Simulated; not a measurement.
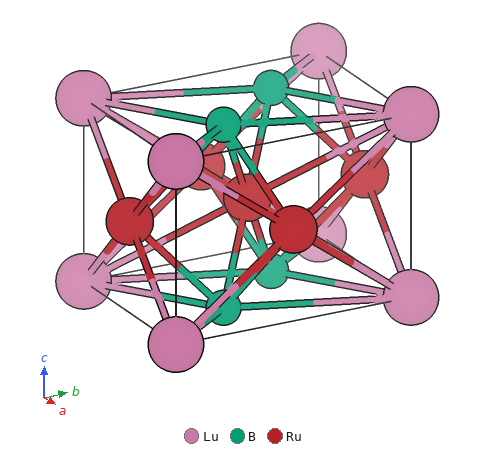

We look at a ball-and-stick model of the crystal slightly off an axis. Lines trace the edges of the conventional unit cell. Cell: a = 5.44 Å, b = 5.44 Å, c = 3.01 Å, α = 90.00°, β = 90.00°, γ = 120.00°.

Origin of the cell: a structure as deposited in the Crystallography Open Database. Earlier steps of the study may have refined or changed the cell and positions. It went into a calculation with the program.

What structure is drawn here?

The structure is one of LuB2Ru3. Space group: P6/mmm (No. 191). Lattice: primitive hexagonal. The structure is of the kind named CeCo₃B₂ type. Content of the cell: 1 Lu, 2 B, 3 Ru (Z = 1). The B atoms are each bonded to six Ru and three Lu (about 2.2 Å to Ru, 3.1 Å to Lu). Some metal-metal contacts may not be counted. The bonds build a three-dimensional framework.

Setup: unnamed code, DFT r2SCAN, scalar-relativistic, plane waves, PAW; a plane-wave cutoff of 500 eV, a 6×6×10 sampling of the Brillouin zone, Gaussian smearing of 0.05 eV, no spin polarisation.

What is the electronic character?

No gap: in this calculation bands cross the Fermi level.

How are the electrons shared out in a Bader analysis?

Lu +1.65 e; B -0.29 e; Ru -0.36 e.

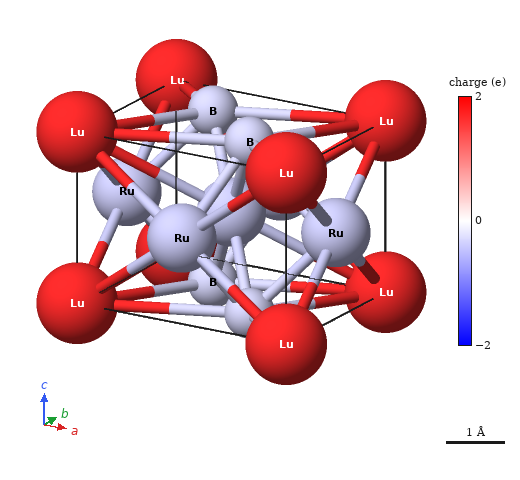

The atoms coloured by those charges. The run's cell of 6 atoms is drawn.

Does the calculation find this structure at rest?

Yes. All forces vanish to within 0.01 eV/Å. The pressure is 0.0 GPa, close to zero.

Time and hardware: the r2SCAN single point behind this (6 atoms in its input) needed 43 s of wall time on 4 threads of Intel Xeon Platinum 8259CL (Skylake/Cascade Lake), with a peak memory of 0.95 GiB. Command: `dft run input.yaml --threads 4 --pin off --max-ram 8192MiB --backend cpu --events-out ev --progress --plain --runs-dir out`. The host was shared, so the time is rough. The program was a development build.
